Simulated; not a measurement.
System: interstitial (added Li) in PtSe₂.

The given structure:
```
CELL_PARAMETERS angstrom
3.75160 0.00000 0.00000
-1.87580 3.24890 0.00000
0.00000 0.00000 6.50130
ATOMIC_POSITIONS crystal
Pt 0.00000 0.00000 0.00000
Se 0.66667 0.33333 0.79900
Se 0.33333 0.66667 0.20100
```

Calculation: charge states of a point defect in a periodic supercell, each relaxed, energies over the elements' standard states with the Fermi level at the host's valence band top, point-charge and potential alignment terms added, no band filling term, levels over that top; plane waves with PAW datasets; energies extrapolated to zero smearing. Level: PBE, allowed.

- host atoms in supercell: 27
- wave cutoff: 420 eV
- k mesh: 2×2×2
- occupations: Gaussian
- smearing width: 0.01 eV
- k shift: (0.5, 0.5, 0.5) (mesh steps)
- start displacement: 0.06 Å
- defect kind: interstitial
- added element: Li
- defect place: (0, 0, 0.5) (fraction of the host cell vector)
- host gap: 0.819 eV
- static dielectric xx yy zz: (17.68, 17.68, 5.24)

What does the calculation give for the formation energy of each charge state against the Fermi level?

Of the charges run, +1 is the lowest at every Fermi level in the gap, so no transition level between them lies inside it. Of the charges run, the lowest is +1 at the valence band top, +1 at mid-gap and +1 at the conduction band bottom, 0.82 eV higher. With the Fermi level at mid-gap the formation energy is −1.2 eV against the elements' standard states.

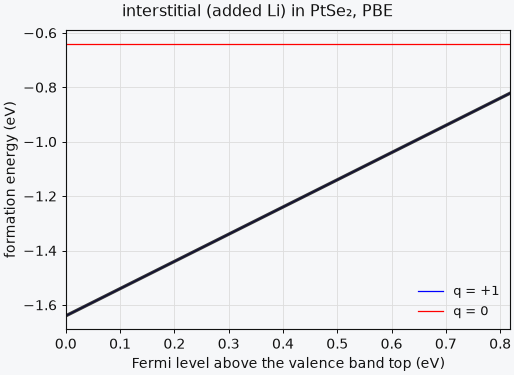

The thick line follows the lowest charge state; the axis spans the host's computed gap.

Limits of the calculation: charged cell in a neutralising background; coarse k mesh; fractional moment from partly filled bands; narrow smearing for a metal; potential alignment in doubt; random start near the defect, other minima possible; small supercell.

Wall-clock times: PBE single point (27 atoms), 9.4 s; PBE relaxation (2 runs, 28 atoms), 3 to 9.8 min each. They ran on 4 threads of Arm Neoverse V2. Launch command: `dft run input.yaml --threads 4 --pin off --max-ram 10240MiB --backend cpu --events-out ev --progress --plain --runs-dir out`. This isn't a like-for-like benchmark. The machines were shared with other jobs. The program was a development build.
